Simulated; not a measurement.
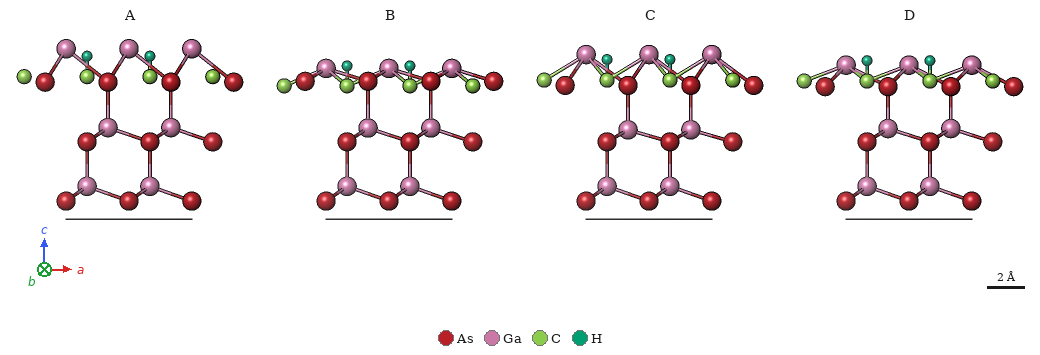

4 geometries from one constrained relaxation of a slab of composition Ga₃As₃HC (cut from the F-43m phase), in shuffled order. The picture is a ball-and-stick view of the 2 × 1 repeat of the cell, outlined in the plane, without the vacuum, seen along the b axis.

Case: CH put at a hollow As-As-As site. The slab is the (1 1 1) face of GaAs with CH on it. 3 atoms are held fixed.

Level of theory: DFT PBEsol, scalar-relativistic, plane waves, PAW. (plane-wave cutoff 420 eV; k-point mesh 9 × 9 × 1; occupations gaussian; smearing width 0.05 eV; collinear spin; dipole correction; atoms relaxed in a fixed cell; force threshold 0.03 eV/Å; at most 70 steps)

**Put them in the order of the run, from the start to the converged end.**

B, D, C, A. They are steps 0, 2, 5, 9, at +1.227 eV per cell of the calculation, +0.581 eV per cell of the calculation, +78.7 meV per cell of the calculation relative to the last. Over 9 geometry steps the energy falls by 1.227 eV per cell of the calculation. Largest force component left free by the constraints: 1.6 eV/Å at the start, 0.013 eV/Å at the end. The atom that moves furthest is a Ga atom (1.09 Å along the normal (+c)). By element the largest moves are Ga 1.09 Å, H 0.54 Å, C 0.50 Å, As 0.05 Å. The cell doesn't change. Some distances before and after: As–Ga 2.417 → 2.955 Å, C–Ga 2.502 → 2.777 Å, As–Ga 2.573 → 2.505 Å, C–H 1.100 → 1.133 Å. Bond angles that change, for instance: As–Ga–As 111.7° → 85.2°, Ga–As–Ga 111.7° → 85.2°, Ga–As–Ga 107.1° → 128.6°. The program noted that the starting moments weren't kept.

Limits of the set-up: the periodic images lie only 4.0 Å apart, so the values are limited by the cell's size.

Cost: the PBEsol relaxation behind this (8 atoms in its input) needed 4.3 min (wall time) on 2 threads of Intel Xeon 6975P-C (Granite Rapids), with a peak memory of 0.93 GiB. Command: `dft run input.yaml --threads 2 --pin off --max-ram 5120MiB --backend cpu --events-out ev --progress --plain --runs-dir out`. The host was shared, so the time is rough. The program was a development build.
